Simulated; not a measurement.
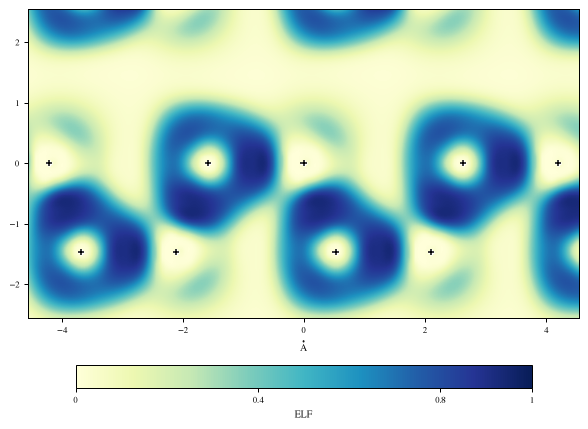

The ELF on a plane through atoms (crosses mark nuclei in the plane).

These are results of DFT r2SCAN, scalar-relativistic, plane waves, PAW, not measurements.

Candidates:
A. SnAu, a = 4.31 Å, b = 4.31 Å, c = 5.51 Å, α = 90.00°, β = 90.00°, γ = 120.00°. Space group P6₃/mmc; computed pressure about 3 GPa in this cell.
B. BN, a = 2.54 Å, b = 2.54 Å, c = 4.21 Å, α = 90.00°, β = 90.00°, γ = 120.00°. Space group P6₃mc; a structure from a database of computed crystals, not necessarily the ambient phase.

Q: Which candidate gave the map?

A: Candidate B: BN on the (110) plane of the conventional cell, which holds B and N. B–N (1.56 Å): the ELF peaks at about 0.95 between the atoms, as expected for a shared but strongly polarised pair.

Of two timed runs behind this (inputs of 4 atoms), the shorter took 15 s of wall time and the longer 46 s, on one thread of Arm Neoverse V2 or Intel Xeon 6975P-C (Granite Rapids). The hosts were shared with other jobs. The program was a development build.
